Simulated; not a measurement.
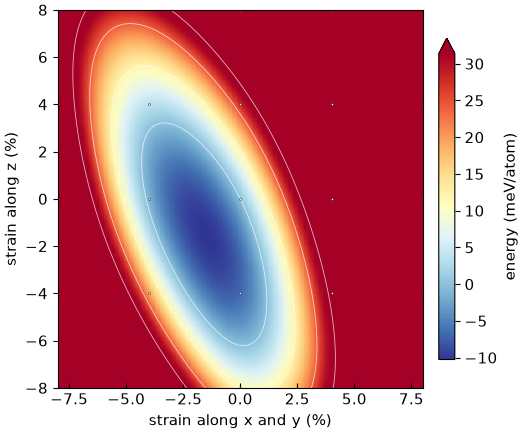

HgF2 (Fm-3m, No. 225; 3 atoms in the cell). 
- The cell is strained homogeneously, by one strain along x and y and another along z, with fractional coordinates fixed (x, y and z along the cube axes).
- First axis: strain along x and y. Second axis: strain along z.
- Grid: 5 × 5 points.
- Points are written as (first, second).
- All energies are given in meV/atom relative to the unstrained cell.
- The reference cell is the one listed in the database, not relaxed at this level.
- Theory: DFT LDA, scalar-relativistic, plane waves, PAW. Settings: cutoff 420 eV, k-mesh 8×8×8, gaussian smearing 0.05 eV, no spin polarisation.

In the figure: a smooth colour map with a few white contour lines, dots at the grid points, one colour for all values above the top of the scale. Between grid points the surface is interpolated.

Q: Estimate the clamped-ion elastic constants that this map fixes.

A: With the cell volume of 42.5 Å³, the curvatures of the interpolated surface at its minimum give C₁₁ + C₂₂ + 2C₁₂ ≈ 530 GPa, C₃₃ ≈ 171 GPa and C₁₃ + C₂₃ ≈ 183 GPa (clamped ions, Cartesian axes of the cell). A stretch of 1 % along z with free sides (kept equal in x and y) would change the in-plane lengths by about −0.35 %.
